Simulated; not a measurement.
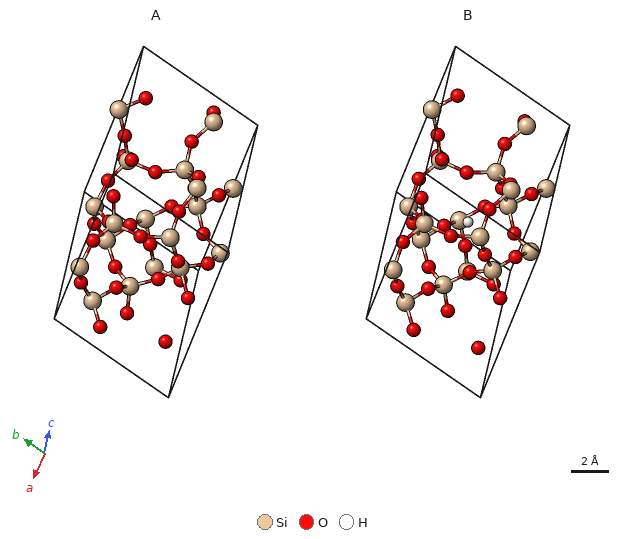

Two geometries of a defect cell of composition Si$_{16}$HO$_{32}$ (cell charge −1), drawn at one scale. One is the start of a relaxation, the other its converged end. A ball-and-stick model of the cell of the calculation (origin shifted), seen from a free direction.

These are results of DFT PBE, scalar-relativistic, plane waves, PAW, not measurements. (plane-wave cutoff 420 eV; k-point mesh 2 × 2 × 2; occupations gaussian; smearing width 0.01 eV; mesh shifted by (0.5, 0.5, 0.5); no spin polarisation; atoms relaxed in a fixed cell; force threshold 0.025 eV/Å; at most 45 steps)

Question: Which of the two is the end point?

Answer: Structure A is the relaxed one. Case: H interstitial, charge -1, atoms relaxed at the host's cell. Over 18 accepted moves (19 points after the start) the energy falls by 1.882 eV per cell of the calculation. The largest force component goes from 1 to 0.013 eV/Å. The line search rejected the trial step at point 13 of the run, counted from 0. The H atom moves most: 1.45 Å along [−1 −2 −2]. Largest moves by element: H 1.45 Å, O 0.55 Å, Si 0.26 Å. The cell doesn't change. Among the contacts that change: H–Si 3.094 → 1.529 Å, O–Si 1.625 → 1.765 Å, O–Si 1.617 → 1.730 Å, O–Si 1.626 → 1.709 Å. New near contacts form, among them: H–Si (3.09 → 1.53 Å). Bond angles that change, for instance: Si–O–Si 173.2° → 135.0°, Si–O–Si 175.4° → 148.2°, O–Si–O 109.8° → 88.0°. Cost: 3.9 min on 4 threads of Intel(R) Xeon(R) 6975P-C (Granite Rapids) (shared host), peak memory 2.7 GiB.

Limits of the set-up: the cell is charged, on a uniform background, and energies carry no finite-size correction.
